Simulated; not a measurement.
System: Be₂B, space group Fm-3m (No. 225).

Starting cell:
```
Be B
1.0
     0.00000    2.33500    2.33500
     2.33500    0.00000    2.33500
     2.33500    2.33500    0.00000
Be B
2 1
Direct
  0.25000 0.25000 0.25000
  0.75000 0.75000 0.75000
  0.00000 0.00000 0.00000
```

How it was computed, with an electronic-structure code: periodic Kohn-Sham DFT of a crystal at fixed atoms, scaled to the stated factor times the given cell; pressure positive in compression. Level: PBEsol.

```tsv
setting	value
method	all-electron PAW
relativity	scalar
k mesh	12×12×12
occupations	Fermi–Dirac
smearing width	0.03 eV
nucleus	Gaussian
```

V(given) is 8.49 Å³/atom.

What does the calculation give for the pressure against V/V(given)? The V/V(given) takes the values 0.94, 0.98, 1.00, 1.01, 1.04.

The pressure falls from −2.2 GPa at V/V(given) 0.94 to −14.1 GPa at 1.04.

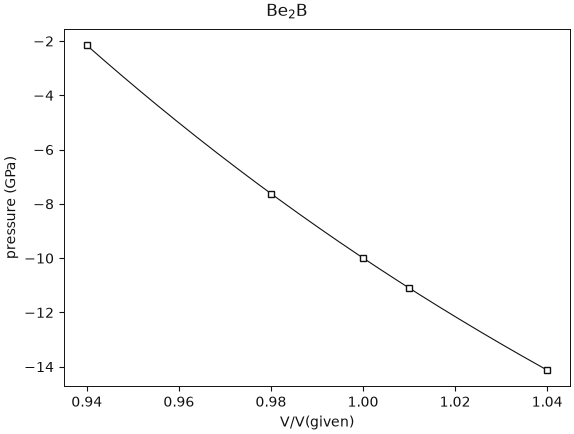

Keep in mind: the volumes run don't bracket the minimum of the energy, so any equilibrium value is extrapolated.

Time and hardware: 5 timed runs behind this (inputs of 3 atoms) took 3.5 to 6.1 s of wall time each (median 3.7 s), on one thread of Arm Neoverse V1. The hosts were shared with other jobs. The program was a development build.
